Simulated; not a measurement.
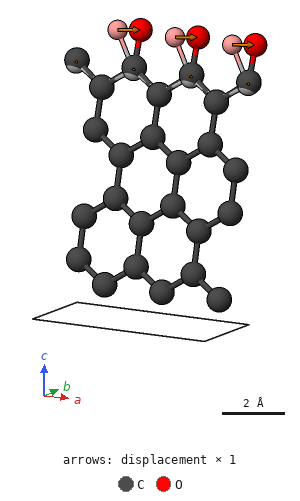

This is a constrained relaxation of a slab of composition C8O (cut from the R-3m phase). The starting structure is drawn faded, the final one solid; orange arrows show the displacements, at their true length.

A ball-and-stick model of the 3 × 1 repeat of the cell, outlined in the plane, without the vacuum, seen slightly off an axis.

Case: O put at a bridge C-C site. The slab is the (1 0 1) face of C with O on it. 4 atoms are held fixed.

Method: DFT PBEsol, scalar-relativistic, plane waves, PAW. Settings: plane-wave cutoff 420 eV; k-point mesh 12 × 8 × 1; occupations gaussian; smearing width 0.05 eV; collinear spin; dipole correction; atoms relaxed in a fixed cell; force threshold 0.03 eV/Å; at most 70 steps.

> What happened in the run?

The O atom moves most: 0.75 Å within the plane. By element the largest moves are O 0.75 Å, C 0.10 Å. The lattice vectors keep their values. Near-neighbour distances that change, for instance: C–O 1.983 → 2.362 Å, C–O 1.422 → 1.242 Å, C–C 1.377 → 1.453 Å, C–C 1.471 → 1.403 Å. Bond angles that change, for instance: C–C–O 90.2° → 122.2°, C–C–O 140.9° → 122.2°, C–C–C 126.5° → 115.5°. The energy falls by 2.257 eV per cell of the calculation in 6 accepted moves (7 points after the start). The largest force component goes from 5.6 to 0.023 eV/Å. 1 step only repeated the SCF at the same geometry.

Limits of the set-up: the periodic images lie only 2.5 Å apart, so the values are limited by the cell's size.

Cost: the PBEsol relaxation behind this (9 atoms in its input) took 3.3 min of wall time on 2 threads of Intel Xeon 6975P-C (Granite Rapids), with a peak memory of 0.86 GiB. Command: `dft run input.yaml --threads 2 --pin off --max-ram 5120MiB --backend cpu --events-out ev --progress --plain --runs-dir out`. The host was shared with other jobs. The program was a development build.
